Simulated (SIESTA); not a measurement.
## Energy of TiSi₂ along an even scaling of the cell

System: TiSi₂ (6 atoms in the cell).
Method: Kohn-Sham DFT of a periodic cell, PBEsol, PseudoDojo 0.4 standard, converted to PSML, no spin polarisation (SIESTA 5.4.2).

The 7 runs differ only in the geometry, by an even scaling of the cell at fixed fractional positions. The structure derives from a Materials Project entry.

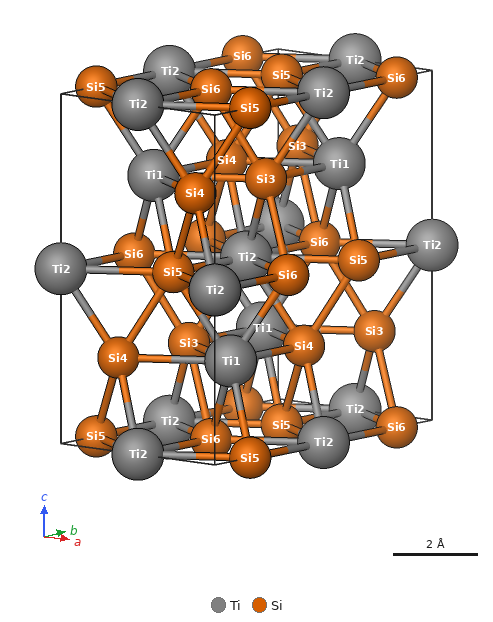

Figure 1. The structure of run 4 (ball-and-stick view of the cell 4 times as large as that of the calculation, set on its symmetry axes, seen at an oblique angle; atoms are numbered from 1 in the order of the input). An atom can appear more than once, as a periodic image.

### Input of run 4
```
SystemName                      TiSi2
SystemLabel                     TiSi2
NumberOfSpecies                 2
NumberOfAtoms                   6
%block ChemicalSpeciesLabel
  1  22 Ti
  2  14 Si
%endblock ChemicalSpeciesLabel

LatticeConstant                 1.0 Ang
%block LatticeVectors
     0.0000000000     4.1175163063     4.2628978354
     2.3895119538     0.0000000000     4.2628978354
     2.3895119538     4.1175163063     0.0000000000
%endblock LatticeVectors
AtomicCoordinatesFormat         Fractional
%block AtomicCoordinatesAndAtomicSpecies
     0.7500000000     0.7500000000     0.7500000000  1  Ti
     0.5000000000     0.5000000000     0.5000000000  1  Ti
     0.4125656100     0.0874343900     0.4125656100  2  Si
     0.0874343900     0.4125656100     0.0874343900  2  Si
     0.1625656100     0.8374343900     0.1625656100  2  Si
     0.8374343900     0.1625656100     0.8374343900  2  Si
%endblock AtomicCoordinatesAndAtomicSpecies

%block kgrid.MonkhorstPack
    7   0   0  0.0
    0   7   0  0.0
    0   0   7  0.0
%endblock kgrid.MonkhorstPack
XC.Functional                   GGA
XC.Authors                      PBEsol
PAO.BasisSize                   DZP
PAO.EnergyShift                 0.003 Ry
Mesh.Cutoff                     800 Ry
OccupationFunction              FD
ElectronicTemperature           0.05 eV
MaxSCFIterations                120
SCF.MustConverge                false
SCF.Mixer.Method                Pulay
SCF.Mixer.Weight                0.25
SCF.Mixer.History               8
SCF.DM.Tolerance                5.0e-05
SCF.H.Tolerance                 1.0e-03 eV
WriteForces                     true
Charge.Mulliken                 end
%block PAO.Basis
  Ti 5
  n=3 0 2
    3.151 0.000
  n=4 0 2
    8.703 0.000
  n=3 1 2
    3.568 0.000
  n=4 1 1
    8.703
  n=3 2 2
    6.267 0.000
%endblock PAO.Basis
```

Command:
```bash
siesta < TiSi2.fdf > TiSi2.out 2>&1
```

Lattice vectors (Å) and fractional positions of run 4:
```
   0.000000    4.117516    4.262898
   2.389512    0.000000    4.262898
   2.389512    4.117516    0.000000
Ti  0.750000  0.750000  0.750000
Ti  0.500000  0.500000  0.500000
Si  0.412566  0.087434  0.412566
Si  0.087434  0.412566  0.087434
Si  0.162566  0.837434  0.162566
Si  0.837434  0.162566  0.837434
```

Run 6 differs from it as follows:
```diff
-     0.0000000000     4.1175163063     4.2628978354
-     2.3895119538     0.0000000000     4.2628978354
-     2.3895119538     4.1175163063     0.0000000000
+     0.0000000000     4.1717003661     4.3189950295
+     2.4209565065     0.0000000000     4.3189950295
+     2.4209565065     4.1717003661     0.0000000000
```

### Results, with one run withheld

| run | volume per atom (Å³) | free energy per atom, from the lowest run given (meV) | pressure (GPa) |
| --- | --- | --- | --- |
| 1 | 13.142 | 18.81 | 9.09 |
| 2 | 13.421 | 6.36 | 5.25 |
| 3 | 13.701 | 0.32 | 1.77 |
| 4 | 13.981 | 0.00 | −1.31 |
| 5 | 14.260 | 4.78 | −4.10 |
| 6 | 14.540 | ? | ? |
| 7 | 14.820 | 27.70 | −8.85 |

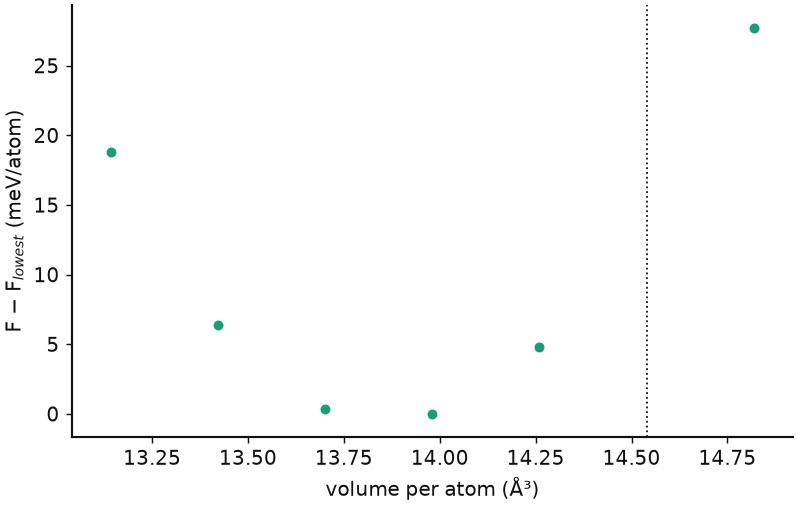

Figure 2. Free energy per atom of the runs given; the dotted line marks run 6.

What should run 6 give?

A cubic polynomial in V^(−2/3) (the Birch–Murnaghan form), fitted to the 6 runs given, misses them by at most 0.01 meV per atom. With x = V^(−2/3) − 0.17323 Å⁻², it reads F = −0.52779 − 111.68 x + 4.943e+05 x² + 7.6157e+05 x³ (meV per atom). At run 6 it gives 14.19 meV per atom, and the run itself gives 14.17. The slope of the fit gives a pressure −dF/dV of −6.60 GPa there, and the run prints −6.60 GPa. The fit has its minimum at 13.856 Å³ per atom, where V d²F/dV² gives 153 GPa. Cell shape and fractional positions are held, so this is the stiffness under even scaling; the relaxed bulk modulus wasn't computed.

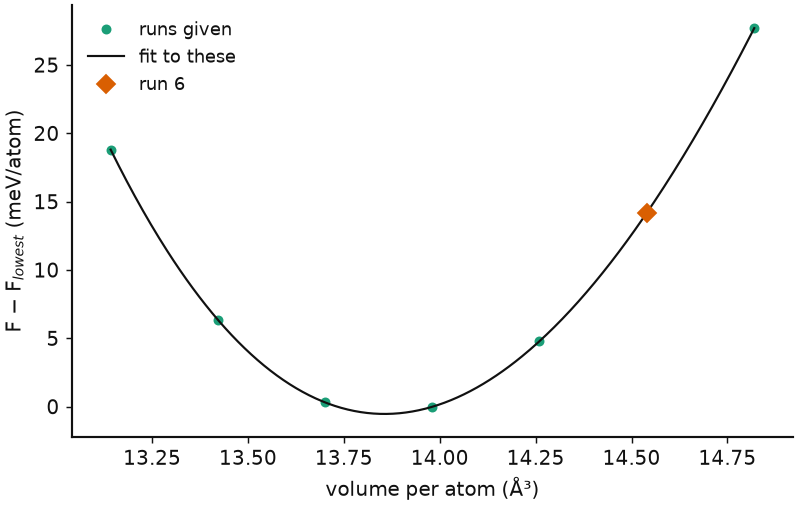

Figure 3. The fit and the withheld run.

### Some lines of the output (run 6)
```
[...]
outcell: Cell volume (Ang**3)        :     87.2394
stepf: Fermi-Dirac step function
siesta: Etot    =     -3689.647196
siesta: FreeEng =     -3689.666077
        iscf     Eharris(eV)        E_KS(eV)     FreeEng(eV)     dDmax    Ef(eV) dHmax(eV)
siesta: E_KS(eV) =            -3690.9321
siesta: E_KS - E_eggbox =     -3690.9321
siesta: Etot    =     -3690.932060
siesta: FreeEng =     -3690.952947
siesta:         Fermi =      -6.762216
siesta: Cell volume =         87.239425 Ang**3
    Orbital volume contribution        =           7.550140 eV
```

Notes: Points of doubt noted for this run: mulliken charges of long orbitals. With a small basis of atomic orbitals these values can differ much from converged plane-wave results.

Cost: 7 timed runs behind this (PBEsol single point; inputs of 6 atoms) took 3.8 to 4.7 min of wall time each (median 4.4 min), on one thread of Arm Neoverse V2. Launch command of the longest: `siesta TiSi2.fdf > TiSi2.out 2>&1`. The hosts were shared with other jobs.
